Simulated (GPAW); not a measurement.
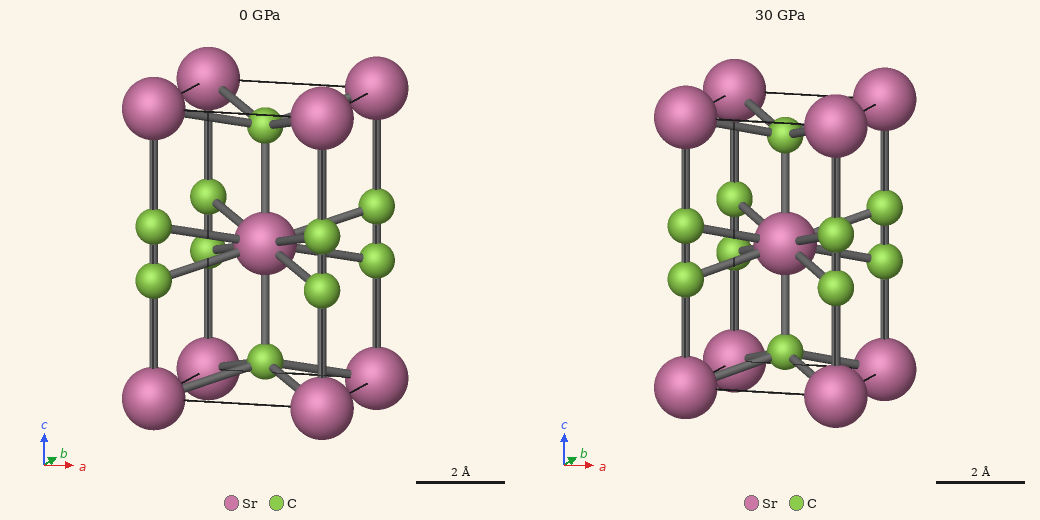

SrC₂, space group I4/mmm (No. 139), relaxed (cell and atoms) under a series of hydrostatic pressures; the conventional cell is drawn at the lowest and the highest, to one scale (sticks follow a distance rule). The start was a structure as deposited in the Crystallography Open Database.

Alike in all runs: GPAW 26.7.0; functional PBEsol; potentials PAW data sets generated in the run's folder for this functional; cutoff 800 eV; k mesh 6 × 6 × 6 on the run's cell of 3 atoms; occupations fermi-dirac, width 0.05 eV; no spin polarisation; no spin-orbit coupling.

```tsv
pressure (GPa)	volume (Å³/atom)	a (Å)	c (Å)	gap (eV)
-0.1	18.487	4.054	6.750	1.46
2.0	?	?	?	?
5.0	17.047	3.927	6.634	1.16
10.0	16.056	3.837	6.542	0.90
20.0	14.672	3.709	6.399	0.46
30.0	13.698	3.616	6.287	0.09
```

**What equation of state do the given rows imply, and what volume does it predict for the missing row?**

The fit gives V0 = 18.46 Å³/atom, B0 = 53 GPa and B0′ = 4.2, which puts the volume at 2.0 GPa at 17.82 Å³/atom. The run gave volume 17.828 Å³/atom; a 3.996 Å; c 6.700 Å; gap 1.33 eV.

**Which axis yields most up to 30 GPa?**

The a axis: a −10.8 %, c −6.9 %, against −25.9 % in volume.

**How does the gap move over the whole range?**

It narrows from 1.46 to 0.09 eV.

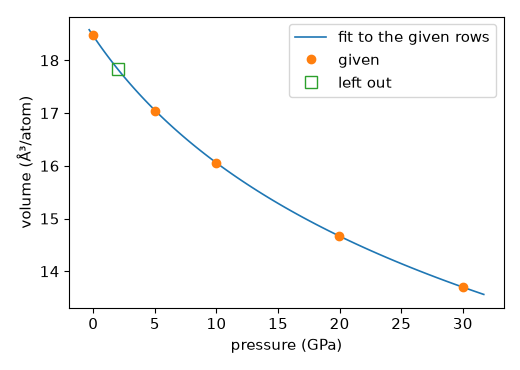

Volume against pressure, with the fit. The structure was kept in its own symmetry, so a change to another phase within this range wouldn't be seen. Gaps are the least found on the k-mesh, which can miss the band edges.

Caveat: later steps reuse the first step's grids; semilocal functionals give gaps below the measured ones; gaps of a few tenths of an eV or less are fragile: at this level of theory the bands may already be inverted off the mesh, while measured gaps, where the compound is known, are often wider than semilocal functionals give.

Timing: 6 timed runs behind this (PBEsol cell relaxation; inputs of 3 atoms) took 4.7 to 6.7 min of wall time each (median 5.4 min), on one thread of Arm Neoverse V1. The hosts were shared, so the times are rough.
